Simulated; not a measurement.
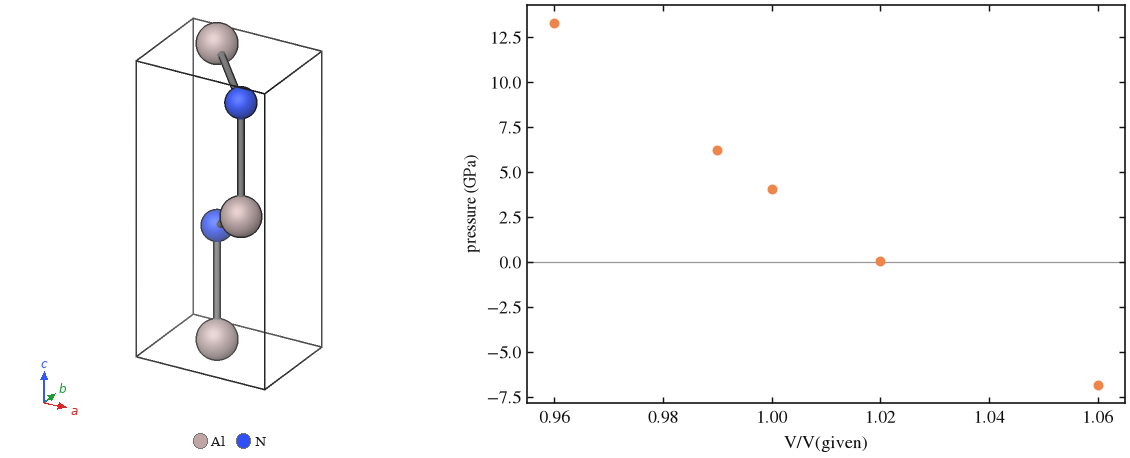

The picture above shows the pressure against V/V(given) for AlN, space group P6_3mc (No. 186). The conventional cell is drawn beside the plot.

Starting cell:
```cif
data_structure
_symmetry_space_group_name_H-M 'P 1'
_symmetry_Int_Tables_number 1
_cell_length_a 3.1110
_cell_length_b 3.1110
_cell_length_c 4.9780
_cell_angle_alpha 90.000
_cell_angle_beta 90.000
_cell_angle_gamma 120.000
_cell_volume 41.72
loop_
_atom_site_label
_atom_site_type_symbol
_atom_site_fract_x
_atom_site_fract_y
_atom_site_fract_z
_atom_site_occupancy
Al1 Al 0.33333 0.66667 0.00000 1
Al2 Al 0.66667 0.33333 0.50000 1
N1 N 0.33333 0.66667 0.38500 1
N2 N 0.66667 0.33333 0.88500 1
```

How it was computed, with an electronic-structure code: periodic Kohn-Sham DFT of a crystal at fixed atoms, scaled to the stated factor times the given cell; pressure positive in compression. Level: PBE.

```csv
setting,value
method,frozen-core PAW
relativity,scalar
k mesh,11×11×6
occupations,Fermi–Dirac
smearing width,0.02 eV
wave cutoff,420 eV
PAW set,soft_2
```

V(given) is 10.43 Å³/atom.

From this curve and the settings, what does the calculation give for the largest field gradient Vzz at the same points?

The largest field gradient Vzz falls from 0.874 1e21 V/m² at V/V(given) 0.96 to 0.786 1e21 V/m² at 1.06.

```tsv
V/V(given)	largest field gradient Vzz (1e21 V/m²)
0.96	0.874
0.99	0.846
1.00	0.837
1.02	0.819
1.06	0.786
```

Limits of the calculation: the atomic fractions, and in a volume scan the shape, are frozen while scaling, which makes layered, chain and framework solids too stiff.

Cost: 5 timed runs behind this (inputs of 4 atoms) needed 4.1 s to 1.8 min of wall time each (median 5.1 s), on one thread of Arm Neoverse V1 or Intel Xeon Platinum 8259CL (Skylake/Cascade Lake). Launch command: `dft run input.yaml --threads 1 --pin off --max-ram 4096MiB --backend cpu --events-out ev --progress --plain --runs-dir out`. The hosts were shared, so the times are rough. The program was a development build.
